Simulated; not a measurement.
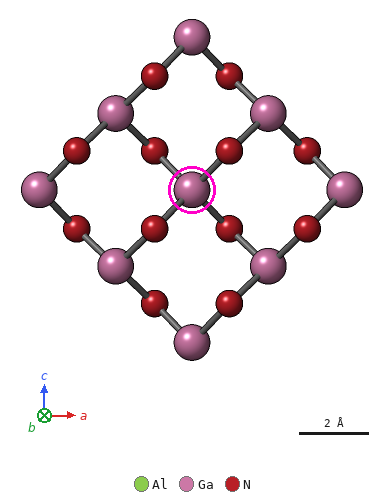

Perfect AlGa3N4. The picture is a ball-and-stick view of the atoms within 4.6 Å of one point, in a slice 3.4 Å thick across the line of sight, seen along the b axis.

These are results of DFT PBEsol, scalar-relativistic, plane waves, PAW, not measurements. (plane-wave cutoff 420 eV; k-point mesh 2 × 2 × 2; occupations gaussian; smearing width 0.01 eV; mesh shifted by (0.5, 0.5, 0.5); collinear spin) The cell is small and the k-mesh coarse, so the numbers are rough. A uniform background neutralises the charged cell. The axes drawn are those of the host's conventional cell.

A gallium atom is taken out (a vacancy) at the ringed place, in charge state −2. The supercell has 32 sites, and the atoms are relaxed at the host's cell.

How do the neighbours respond?

Answer. Around the empty Ga site the host had 4 N at 1.95 Å; after relaxation the nearest atoms are 4 N at 2.10 Å. Of the host's atoms, a nitrogen atom moves furthest from its site, by 0.15 Å.

The relaxed defect, seen from the same direction:

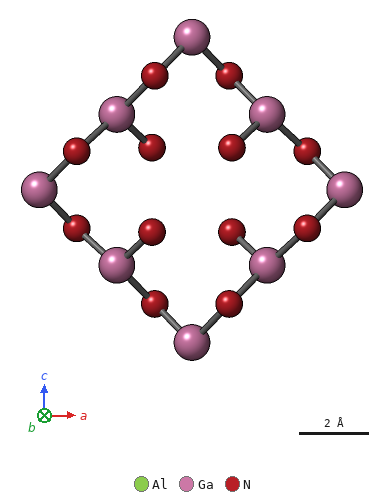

Wall-clock times, where recorded: PBEsol single point (32 atoms), 6.8 s on 4 threads of Arm Neoverse V1; PBEsol relaxation (31 atoms), 55 s on 4 threads of Intel Xeon Platinum 8259CL (Skylake/Cascade Lake). The times give a sense of scale, and aren't a controlled comparison. The machines were shared, so the times are rough. The program was a development build.
